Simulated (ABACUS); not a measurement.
**Run report: ZnSe, band-structure run (part 1 of 2)**

- system: ZnSe (F-43m, 2 atoms in the cell)
- method: Kohn-Sham DFT of a periodic cell, B86bPBE, PseudoDojo NC SR 0.4.1 PBE standard, no spin polarisation (ABACUS 3.10.1)

The structure derives from an entry of the Crystallography Open Database. It belongs to a series of runs on one base structure; here: bands on the converged density.

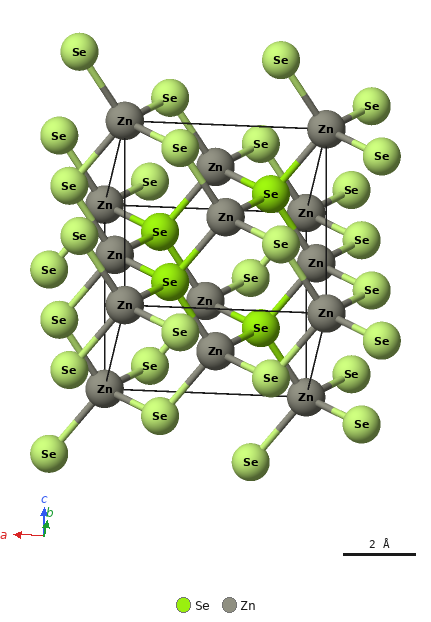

Figure 1. The structure (ball-and-stick view of the cell 4 times as large as that of the calculation, set on its symmetry axes, seen at an oblique angle; neighbours outside the cell are drawn fainter). Near neighbours in the crystal (not all of them lie inside the picture): Se has 4 Zn at 2.45 Å; Zn has 4 Se at 2.45 Å.

### The input
```
INPUT_PARAMETERS
suffix              ZnSe
calculation         nscf
basis_type          pw
pseudo_dir          ./
symmetry            -1
dft_functional      GGA_X_B86_MGC+GGA_C_PBE
ecutwfc             87.0
pseudo_rcut         7
nspin               1
nbands              28
ks_solver           dav
smearing_method     fd
smearing_sigma      0.00367493
scf_thr             1e-08
scf_nmax            100
mixing_type         broyden
mixing_beta         0.7
init_chg            file
pw_diag_thr         1e-07
out_band            1
kpar                4
```

### File STRU
```
ATOMIC_SPECIES
Se 78.9710 Se.upf
Zn 65.3800 Zn.upf

LATTICE_CONSTANT
1.8897261246

LATTICE_VECTORS
0.0000000000 2.8338000000 2.8338000000
2.8338000000 0.0000000000 2.8338000000
2.8338000000 2.8338000000 0.0000000000

ATOMIC_POSITIONS
Direct

Se
0.0
1
0.7500000000 0.7500000000 0.7500000000 1 1 1

Zn
0.0
1
0.0000000000 0.0000000000 0.0000000000 1 1 1
```

### File KPT
```
K_POINTS
12
Line
0.00000000 0.00000000 0.00000000 10 // G
0.50000000 0.00000000 0.50000000 10 // X
0.50000000 0.25000000 0.75000000 10 // W
0.37500000 0.37500000 0.75000000 10 // K
0.00000000 0.00000000 0.00000000 10 // G
0.50000000 0.50000000 0.50000000 10 // L
0.62500000 0.25000000 0.62500000 10 // U
0.50000000 0.25000000 0.75000000 10 // W
0.50000000 0.50000000 0.50000000 10 // L
0.37500000 0.37500000 0.75000000 1 // K
0.62500000 0.25000000 0.62500000 10 // U
0.50000000 0.00000000 0.50000000 1 // X
```

Machine: 4 threads of Intel Xeon @ 3.00GHz (Skylake/Cascade Lake), 12 GiB of memory available, shared host.

Launched with:
```bash
OMP_NUM_THREADS=1 mpirun -np 4 abacus > log
```

### Output
```
ABACUS v3.10.1

               Atomic-orbital Based Ab-initio Computation at UStc

 ------------------------------------------------------------------------------------

 READING GENERAL INFORMATION
                           global_out_dir = OUT.ZnSe/
                           global_in_card = INPUT
                               pseudo_dir = ./
                              orbital_dir =
                                    DSIZE = 4
                                    GSIZE = 1

 READING UNITCELL INFORMATION
                                    ntype = 2
                  lattice constant (Bohr) = 1.88973
              lattice constant (Angstrom) = 1

 READING ATOM TYPE 1
                               atom label = Se
                      L=0, number of zeta = 1
                      L=1, number of zeta = 1
                      L=2, number of zeta = 1
             number of atom for this type = 1

 READING ATOM TYPE 2
                               atom label = Zn
                      L=0, number of zeta = 1
                      L=1, number of zeta = 1
                      L=2, number of zeta = 1
             number of atom for this type = 1

                        TOTAL ATOM NUMBER = 2
DIRECT COORDINATES
    atom                   x                   y                   z     mag                  vx                  vy                  vz
taud_Se1            0.7500000000        0.7500000000        0.7500000000  0.0000        0.0000000000        0.0000000000        0.0000000000
taud_Zn1            0.0000000000        0.0000000000        0.0000000000  0.0000        0.0000000000        0.0000000000        0.0000000000

                          Volume (Bohr^3) = 307.138
                             Volume (A^3) = 45.5132

 Lattice vectors: (Cartesian coordinate: in unit of a_0)
                   +0             +2.8338             +2.8338
              +2.8338                  +0             +2.8338
              +2.8338             +2.8338                  +0
 Reciprocal vectors: (Cartesian coordinate: in unit of 2 pi/a_0)
            -0.176442           +0.176442           +0.176442
            +0.176442           -0.176442           +0.176442
            +0.176442           +0.176442           -0.176442
 The esolver type has been set to : ksdft_pw

                PAO radial cut off (Bohr) = 7

 Read in pseudopotential file is Se.upf
                     pseudopotential type = NC
          exchange-correlation functional = PBE
                 nonlocal core correction = 1
                        valence electrons = 16
                                     lmax = 2
                           number of zeta = 3
                     number of projectors = 6
                           L of projector = 0
                           L of projector = 0
                           L of projector = 1
                           L of projector = 1
                           L of projector = 2
                           L of projector = 2
 XC functional updated to : GGA_X_B86_MGC+GGA_C_PBE
          exchange-correlation functional = GGA_X_B86_MGC+GGA_C_PBE
                PAO radial cut off (Bohr) = 7

 Read in pseudopotential file is Zn.upf
                     pseudopotential type = NC
          exchange-correlation functional = PBE
                 nonlocal core correction = 1
                        valence electrons = 20
                                     lmax = 2
                           number of zeta = 4
                     number of projectors = 6
                           L of projector = 0
                           L of projector = 0
                           L of projector = 1
                           L of projector = 1
                           L of projector = 2
                           L of projector = 2
 XC functional updated to : GGA_X_B86_MGC+GGA_C_PBE
          exchange-correlation functional = GGA_X_B86_MGC+GGA_C_PBE
     initial pseudo atomic orbital number = 19

 SETUP THE ELECTRONS NUMBER
            electron number of element Se = 16
      total electron number of element Se = 16
            electron number of element Zn = 20
      total electron number of element Zn = 20
            AUTOSET number of electrons:  = 36
                           occupied bands = 18
                                   NBANDS = 28
                                   NLOCAL = 18

%%%%%%%%%%%%%%%%%%%%%%%%%%%%%%%%%%%%%%%%%%%%%%%%%%%%%%%%%%%%%%%%%%%%%%%%%%%%%%%%%%%%%%%%%%%%%%%%%%%%%%%%%%
 Warning: the number of valence electrons in pseudopotential > 6 for Se: [Ar] 3d10 4s2 4p4
 Warning: the number of valence electrons in pseudopotential > 12 for Zn: [Ar] 3d10 4s2
 Pseudopotentials with additional electrons can yield (more) accurate outcomes, but may be less efficient.
 If you're confident that your chosen pseudopotential is appropriate, you can safely ignore this warning.
%%%%%%%%%%%%%%%%%%%%%%%%%%%%%%%%%%%%%%%%%%%%%%%%%%%%%%%%%%%%%%%%%%%%%%%%%%%%%%%%%%%%%%%%%%%%%%%%%%%%%%%%%%

 SETUP THE PLANE WAVE BASIS
 energy cutoff for charge/potential (unit:Ry) = 348
            fft grid for charge/potential = [ 45, 45, 45 ]
                        fft grid division = [ 1, 1, 1 ]
        big fft grid for charge/potential = [ 45, 45, 45 ]
                                     nbxx = 91125
                                     nrxx = 91125

 SETUP PLANE WAVES FOR CHARGE/POTENTIAL
                    number of plane waves = 33775
                         number of sticks = 1381

 PARALLEL PW FOR CHARGE/POTENTIAL
     PROC   COLUMNS(POT)             PW
        1           1381          33775
 --------------- sum -------------------
        1           1381          33775
                            number of |g| = 339
                                  max |g| = 31.4741
                                  min |g| = 0

----------- Double Check Mixing Parameters Begin ------------
mixing_type: broyden
mixing_beta: 0.7
mixing_gg0: 1
mixing_gg0_min: 0.1
mixing_ndim: 8
----------- Double Check Mixing Parameters End ------------

 SETUP K-POINTS
                                    nspin = 1
                                   nkstot = 102
K-POINTS DIRECT COORDINATES
 KPOINTS    DIRECT_X    DIRECT_Y    DIRECT_Z  WEIGHT
       1  0.00000000  0.00000000  0.00000000  1.0000
       2  0.05000000  0.00000000  0.05000000  1.0000
       3  0.10000000  0.00000000  0.10000000  1.0000
       4  0.15000000  0.00000000  0.15000000  1.0000
       5  0.20000000  0.00000000  0.20000000  1.0000
       6  0.25000000  0.00000000  0.25000000  1.0000
       7  0.30000000  0.00000000  0.30000000  1.0000
       8  0.35000000  0.00000000  0.35000000  1.0000
       9  0.40000000  0.00000000  0.40000000  1.0000
      10  0.45000000  0.00000000  0.45000000  1.0000
      11  0.50000000  0.00000000  0.50000000  1.0000
      12  0.50000000  0.02500000  0.52500000  1.0000
      13  0.50000000  0.05000000  0.55000000  1.0000
      14  0.50000000  0.07500000  0.57500000  1.0000
      15  0.50000000  0.10000000  0.60000000  1.0000
      16  0.50000000  0.12500000  0.62500000  1.0000
      17  0.50000000  0.15000000  0.65000000  1.0000
      18  0.50000000  0.17500000  0.67500000  1.0000
      19  0.50000000  0.20000000  0.70000000  1.0000
      20  0.50000000  0.22500000  0.72500000  1.0000
      21  0.50000000  0.25000000  0.75000000  1.0000
      22  0.48750000  0.26250000  0.75000000  1.0000
      23  0.47500000  0.27500000  0.75000000  1.0000
      24  0.46250000  0.28750000  0.75000000  1.0000
      25  0.45000000  0.30000000  0.75000000  1.0000
      26  0.43750000  0.31250000  0.75000000  1.0000
      27  0.42500000  0.32500000  0.75000000  1.0000
      28  0.41250000  0.33750000  0.75000000  1.0000
      29  0.40000000  0.35000000  0.75000000  1.0000
      30  0.38750000  0.36250000  0.75000000  1.0000
[... 72 further k points ...]

           k-point number in this process = 26
       minimum distributed K point number = 25

[... K-POINTS CARTESIAN COORDINATES: 26 rows ...]

[... K-POINTS DIRECT COORDINATES: 26 rows ...]

 SETUP PLANE WAVES FOR WAVE FUNCTIONS
     energy cutoff for wavefunc (unit:Ry) = 87
              fft grid for wave functions = [ 45, 45, 45 ]
                    number of plane waves = 5065
                         number of sticks = 385

 PARALLEL PW FOR WAVE FUNCTIONS
     PROC   COLUMNS(POT)             PW
        1            385           5065
 --------------- sum -------------------
        1            385           5065

 SETUP NONLOCAL PSEUDOPOTENTIALS IN PLANE WAVE BASIS
 Se non-local projectors:
 projector 1 L=0
 projector 2 L=0
 projector 3 L=1
 projector 4 L=1
 projector 5 L=2
 projector 6 L=2
 Zn non-local projectors:
 projector 1 L=0
 projector 2 L=0
 projector 3 L=1
 projector 4 L=1
 projector 5 L=2
 projector 6 L=2
      TOTAL NUMBER OF NONLOCAL PROJECTORS = 36

 Init Non-Local PseudoPotential table :
 Init Non-Local-Pseudopotential done.

                                     npwx = 4279

 Make real space PAO into reciprocal space.
       max mesh points in Pseudopotential = 701
     dq(describe PAO in reciprocal space) = 0.01
                                    max q = 1124

 number of pseudo atomic orbitals for Se is 3
WARNING: norm of atomic wavefunction # 2 of atomic type Se is 0.999994, renormalized
WARNING: norm of atomic wavefunction # 3 of atomic type Se is 0.99943, renormalized

 number of pseudo atomic orbitals for Zn is 4
WARNING: norm of atomic wavefunction # 3 of atomic type Zn is 0.999997, renormalized
WARNING: norm of atomic wavefunction # 4 of atomic type Zn is 0.998385, renormalized

 -------------------------------------------
 NONSELF-CONSISTENT
 -------------------------------------------
                                 init_chg = file
 try to read charge from file
 Read in the charge density: OUT.ZnSe//ZnSe-CHARGE-DENSITY.restart

 PW ALGORITHM --------------- ION=   1  ELEC=   1--------------------------------
```
